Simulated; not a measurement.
# Cd (Fm-3m): convergence with wavefunction cutoff

Aim: find how far wavefunction cutoff must go before the results for Cd settle, at LDA. This setting moves, with any that are tied to it; all else stays.

Program: an electronic-structure code. These are calculated values, not measurements. Logs are shortened: lines on timing, memory, paths and dates and some standing lists are left out, and cuts for length are marked.

## (1) Starting point

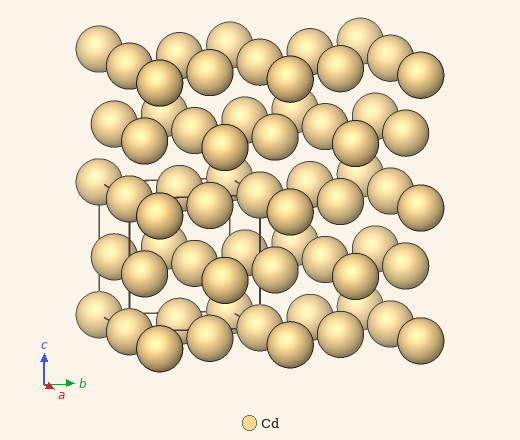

The structure, seen slightly off an axis (cadmium orange).

This isn't the form of Cd at room conditions, which is hcp.

## (2) With wavefunction cutoff 200 eV

Contents of input.yaml:

```yaml
crystal:
  lattice:
    - [0.0, 2.21814975, 2.21814975]
    - [2.21814975, 0.0, 2.21814975]
    - [2.21814975, 2.21814975, 0.0]
  atoms:
    - { symbol: Cd, position: [0.0, 0.0, 0.0] }
hamiltonian:
  xc: lda
  pseudopotentials: { kind: paw }
kpoints:
  mp_grid: { grid: [9, 9, 9] }
scf:
  occupations: { method: cold, width: 0.05 }
output:
  forces: true
  stress: true
  eigenvalues: true
basis:
  ecutwfc: "200 eV"
```

Potentials or basis: built-in PAW.

Run with:

```console
$ dft run input.yaml --threads 2 --pin off --max-ram 5632MiB --backend cpu --events-out ev --progress --plain --runs-dir out
```

It took 0.37 s on 2 threads of Arm Neoverse V1, shared host; peak memory 0.23 GiB.

What came out:

| Property | Result |
| --- | --- |
| Free energy | -8104.7026 eV |
| Pressure | 18.1 GPa |
| Band gap on the k mesh | none (metal or under the smearing width) |

## (3) With wavefunction cutoff 250 eV

Changes to input.yaml since step 2:

```diff
@@ -19,2 +19,2 @@
 basis:
-  ecutwfc: "200 eV"
+  ecutwfc: "250 eV"
```

Potentials or basis: built-in PAW.

Run with:

```console
$ dft run input.yaml --threads 2 --pin off --max-ram 5632MiB --backend cpu --events-out ev --progress --plain --runs-dir out
```

Run time: 0.4 s. Hardware: 2 threads of Arm Neoverse V1, shared host; peak memory 0.23 GiB.

What came out:

- Free energy: -8116.2161 eV
- Pressure: -3.7 GPa
- Band gap on the k mesh: none (metal or under the smearing width)

## (4) With wavefunction cutoff 300 eV

Changes to input.yaml since step 3:

```diff
@@ -19,2 +19,2 @@
 basis:
-  ecutwfc: "250 eV"
+  ecutwfc: "300 eV"
```

Run with:

```console
$ dft run input.yaml --threads 2 --pin off --max-ram 5632MiB --backend cpu --events-out ev --progress --plain --runs-dir out
```

Wall time 0.42 s (2 threads of Arm Neoverse V1, shared host); peak memory 0.24 GiB.

What came out:

* Free energy: -8117.6981 eV
* Pressure: -4.9 GPa
* Band gap on the k mesh: none (metal or under the smearing width)

## (5) With wavefunction cutoff 350 eV

Changes to input.yaml since step 4:

```diff
@@ -19,2 +19,2 @@
 basis:
-  ecutwfc: "300 eV"
+  ecutwfc: "350 eV"
```

Run with:

```console
$ dft run input.yaml --threads 2 --pin off --max-ram 5632MiB --backend cpu --events-out ev --progress --plain --runs-dir out
```

Run time: 0.42 s. Hardware: 2 threads of Arm Neoverse V1, shared host; peak memory 0.24 GiB.

What came out:

```yaml
Free_energy: -8117.8260 eV
Pressure: -4.7 GPa
Band_gap_on_the_k_mesh: none (metal or under the smearing width)
```

## (6) With wavefunction cutoff 400 eV

Changes to input.yaml since step 5:

```diff
@@ -19,2 +19,2 @@
 basis:
-  ecutwfc: "350 eV"
+  ecutwfc: "400 eV"
```

Potentials or basis: built-in PAW.

Run with:

```console
$ dft run input.yaml --threads 2 --pin off --max-ram 5632MiB --backend cpu --events-out ev --progress --plain --runs-dir out
```

Wall time 0.49 s (2 threads of Arm Neoverse V1, shared host); peak memory 0.25 GiB.

The run converged. Its results:

```
Free energy            : -8117.8302 eV
Pressure               : -4.7 GPa
Band gap on the k mesh : none (metal or under the smearing width)
```

## (7) With wavefunction cutoff 450 eV

Changes to input.yaml since step 6:

```diff
@@ -19,2 +19,2 @@
 basis:
-  ecutwfc: "400 eV"
+  ecutwfc: "450 eV"
```

Run with:

```console
$ dft run input.yaml --threads 2 --pin off --max-ram 5632MiB --backend cpu --events-out ev --progress --plain --runs-dir out
```

It took 0.51 s on 2 threads of Arm Neoverse V1, shared host; peak memory 0.25 GiB.

The run converged. Its results:

```
Free energy            : -8117.8307 eV
Pressure               : -4.7 GPa
Band gap on the k mesh : none (metal or under the smearing width)
```

## (8) With wavefunction cutoff 500 eV

Changes to input.yaml since step 7:

```diff
@@ -19,2 +19,2 @@
 basis:
-  ecutwfc: "450 eV"
+  ecutwfc: "500 eV"
```

Run with:

```console
$ dft run input.yaml --threads 2 --pin off --max-ram 5632MiB --backend cpu --events-out ev --progress --plain --runs-dir out
```

It took 0.51 s on 2 threads of Arm Neoverse V1, shared host; peak memory 0.25 GiB.

It converged, with:

```yaml
Free_energy: -8117.8311 eV
Pressure: -4.7 GPa
Band_gap_on_the_k_mesh: none (metal or under the smearing width)
```

## (9) With wavefunction cutoff 600 eV

Changes to input.yaml since step 8:

```diff
@@ -19,2 +19,2 @@
 basis:
-  ecutwfc: "500 eV"
+  ecutwfc: "600 eV"
```

Potentials or basis: built-in PAW.

Run with:

```console
$ dft run input.yaml --threads 2 --pin off --max-ram 5632MiB --backend cpu --events-out ev --progress --plain --runs-dir out
```

Run time: 0.63 s. Hardware: 2 threads of Arm Neoverse V1, shared host; peak memory 0.26 GiB.

Results (log left out):

| Quantity | Value |
| --- | --- |
| Free energy | -8117.8316 eV |
| Pressure | -4.7 GPa |
| Band gap on the k mesh | none (metal or under the smearing width) |

## (10) With wavefunction cutoff 800 eV

Changes to input.yaml since step 9:

```diff
@@ -19,2 +19,2 @@
 basis:
-  ecutwfc: "600 eV"
+  ecutwfc: "800 eV"
```

Potentials or basis: built-in PAW.

Run with:

```console
$ dft run input.yaml --threads 2 --pin off --max-ram 5632MiB --backend cpu --events-out ev --progress --plain --runs-dir out
```

What it wrote:

```text
Warning: RAYON_NUM_THREADS=2 ignored (pool sized by the plan → 2); use --threads N
Engine: dft, aarch64-unknown-linux-gnu
Pseudopotentials: kind: paw
Pseudopotential: Cd, paw, valence charge 20, recommended cutoff 420 eV (normal), Cd.paw
Functional definition: SPW92
  exchange = slater_x
  correlation = pw_c
Crystal: 1 atoms, lattice volume = 21.827 Å³
Basis set: ecut = 800 eV, 1139 PW (Γ)
Bands: 14, of which v1, the nominal top of the filled ones, is band 10 counted from 1 (9 counted from 0)
Symmetry: 48 space group operations
Space group: Fm-3m (ITA 225), of the structure as read, at distance tolerance 2.8e-5 Å
k-points: 35 of 729
Non-local potential: Cd, projectors of the file, l = 0: 3, l = 1: 2, l = 2: 2, l = 3: 1
PAW form: soft (Blöchl's): semilocal exchange-correlation on the pseudo side does not see the compensation charge
PAW frozen core: Cd, regenerated for the run's functional, and the local potential with it (the file was generated under x = pbe(κ = 0.804, μ = 0.2195149727645171), c = pbe(β = 0.06672455060314922))
PAW one-centre angular grid: Cd, 590 points (default); XC on 64 Gauss nodes
Initial density: superposition of atomic densities (neutral atoms: chi_scale 0, normalization atom), corrected by the library's trained network
Initial wavefunctions: pseudopotential atomic-orbital guess
Functional: x = slater, c = lda
SCF iter   1: F=—  HF=-8117.836828 eV  |F-HF|=—  |Δ(HF+E_count)|=         —  Δρ=9.88e-3  dr2=1.42e-2  ethr=1.77e-3  ⟨swp⟩=5.5  Hψ=2608  notcnv=0
preconditioner: auto → none  [metal: Δε(μ)=0.299 eV  Ē_g=16.192 eV  σ=0.050 eV  W_gap=0.48  n_scr=8 (ndim 8)  ℏωp=27.5 eV  f_vac=0.000  D(μ)=1.16/eV (n_scr^D=14)  sad-step TF]
SCF iter   2: F=—  HF=-8117.832477 eV  |F-HF|=—  |Δ(HF+E_count)|=   4.35e-3  S|Δr|=    0.00e0  Δρ=3.17e-3  dr2=1.17e-3  ethr=7.11e-5  ⟨swp⟩=2.9  Hψ=1192  notcnv=0  defer=2
SCF iter   3: F=—  HF=-8117.832168 eV  |F-HF|=—  |Δ(HF+E_count)|=   3.09e-4  S|Δr|=    0.00e0  Δρ=8.65e-4  dr2=3.56e-5  ethr=5.84e-6  ⟨swp⟩=2.0  Hψ=655  notcnv=0  defer=2
SCF iter   4: F=—  HF=-8117.832170 eV  |F-HF|=—  |Δ(HF+E_count)|=   2.37e-6  S|Δr|=    0.00e0  Δρ=5.18e-5  dr2=2.15e-7  ethr=1.78e-7  ⟨swp⟩=2.7  Hψ=836  notcnv=0  defer=2
SCF iter   5: F=-8117.832171 eV  HF=-8117.832171 eV  |F-HF|=1.49e-9  |Δ(HF+E_count)|=   1.39e-7  S|Δr|=    0.00e0  Δρ=4.95e-6  dr2=1.99e-9  ethr=5.00e-10  ⟨swp⟩=4.5  Hψ=1918  notcnv=0
SCF 1 converged in 5 iterations: F = -8117.832171 eV  dr2 = 1.99e-9
SCF converged after 5 iterations
Stability not checked: this state was not tested for a lower state beside it, because cold or Methfessel-Paxton smearing, or corrected tetrahedra, fill the levels in a way that the test cannot read (fill_not_monotonic; see scf.lower_state_search)
Free energy (F): -8117.832171 eV
Harris-Foulkes:  -8117.832171 eV  (|F-HF|=1.49e-9)
Internal energy: -8117.831834 eV  (E = F + TS)
E sigma→0 (E₀):  -8117.832058 eV
Entropy (-TS):   -0.000336 eV (-0.336 meV/atom)
Fermi energy:    13.827936 eV
Step filling:    the computed levels leave a gap of 0.0197 eV = 0.4 smearing widths at the electron count; against every level under it full and every level over it empty, smearing changes F+E_penalty+E_count by -0.106 meV and its σ→0 estimate by +6.35e-3 meV
--- Per-component energies (eV) ---
  E_band       = -402.782967
  E_kinetic    = 505.214493
  E_local      = -2943.617392  (includes V_loc(G=0)·N_el)
  E_nonlocal   = 39.350613
  E_hartree    = 1378.878952
  E_xc         = -175.838697
  E_vxc        = -221.801654  (∫ρ·V_xc dr)
  E_paw        = -3946.214355  (= ΣΔE_a)
  E_vpaw       = -539.684220  (= ΣTr[D̂ρ^β])
  E_aug_tail   = 0.000000  (compensation charges beyond the density's cutoff)
  E_ewald      = -2976.372016
  E_core_change = 0.766569  (= ΣΔE_core)
  E_smearing   = -0.000336  (= −TS)
  E_closure    = -0.000000  (closes the sum)
  Σ components = -8117.832171   (vs F -8117.832171, Δ=0.00e0)
--- Forces (eV/Å), atoms counted from 1 ---
  atom   1  Cd    -0.00000000     0.00000000     0.00000000
  max |Σ_I F_I| component: 2.88e-32 eV/Å
--- Stress (GPa, compression-positive) ---
       -4.684474      -0.000000      -0.000000
        0.000000      -4.684474      -0.000000
        0.000000      -0.000000      -4.684474
  P = ⅓ Tr σ = -4.6845 GPa (-46.845 kbar)
--- Band table (eV; the first three rows and the last of 35) ---
  k-point 0: bands = ["-88.6596", "-49.7701", "-49.7701", "-49.7701", "4.9773", "4.9773", "4.9773", "5.2042", "5.4388", "5.4388", "27.3077", "28.6058", "28.6058", "28.6058"]
  k-point 1: bands = ["-88.6593", "-49.7742", "-49.7708", "-49.7708", "4.9266", "5.0252", "5.0252", "5.4301", "5.4301", "5.5456", "25.3794", "27.6480", "28.2664", "28.2664"]
  k-point 2: bands = ["-88.6585", "-49.7846", "-49.7725", "-49.7725", "4.7704", "5.0808", "5.0808", "5.4801", "5.4801", "6.6003", "21.2412", "27.5464", "27.5598", "27.5598"]
  k-point 34: bands = ["-88.6561", "-49.7960", "-49.7918", "-49.7834", "4.7517", "4.8609", "5.1051", "5.5200", "5.8786", "14.1232", "16.7908", "16.8789", "18.6284", "30.6605"]
```

Run time: 0.73 s. Hardware: 2 threads of Arm Neoverse V1, shared host; peak memory 0.28 GiB.

Results:

```
Free energy            : -8117.8322 eV
Pressure               : -4.7 GPa
Band gap on the k mesh : none (metal or under the smearing width)
```

## (11) Summary

| wavefunction cutoff | energy less the tightest run, at zero smearing (meV/atom) | pressure (GPa) | SCF cycles | CPU time (s) | peak memory (GiB) |
| --- | --- | --- | --- | --- | --- |
| 200 eV | 13129.59 | 18.07 | 7 | 0.55 | 0.23 |
| 250 eV | 1616.11 | -3.67 | 6 | 0.61 | 0.23 |
| 300 eV | 134.10 | -4.90 | 5 | 0.64 | 0.24 |
| 350 eV | 6.16 | -4.65 | 5 | 0.64 | 0.24 |
| 400 eV | 2.01 | -4.68 | 5 | 0.78 | 0.25 |
| 450 eV | 1.44 | -4.68 | 5 | 0.82 | 0.25 |
| 500 eV | 1.08 | -4.68 | 5 | 0.82 | 0.25 |
| 600 eV | 0.60 | -4.68 | 5 | 1.1 | 0.26 |
| 800 eV | 0.00 | -4.68 | 5 | 1.3 | 0.28 |

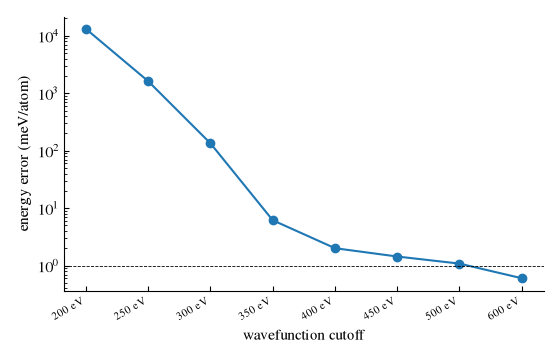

Size of the energy error against the tightest run, which is left out; errors under 0.01 meV/atom are drawn at 0.01, and the dashed line marks 1 meV/atom.

Against the tightest run, the energy stays within 1 meV/atom from 600 eV on; the pressure stays within 0.1 GPa from 350 eV on. The tightest run that finished is the yardstick and may itself not be fully converged.
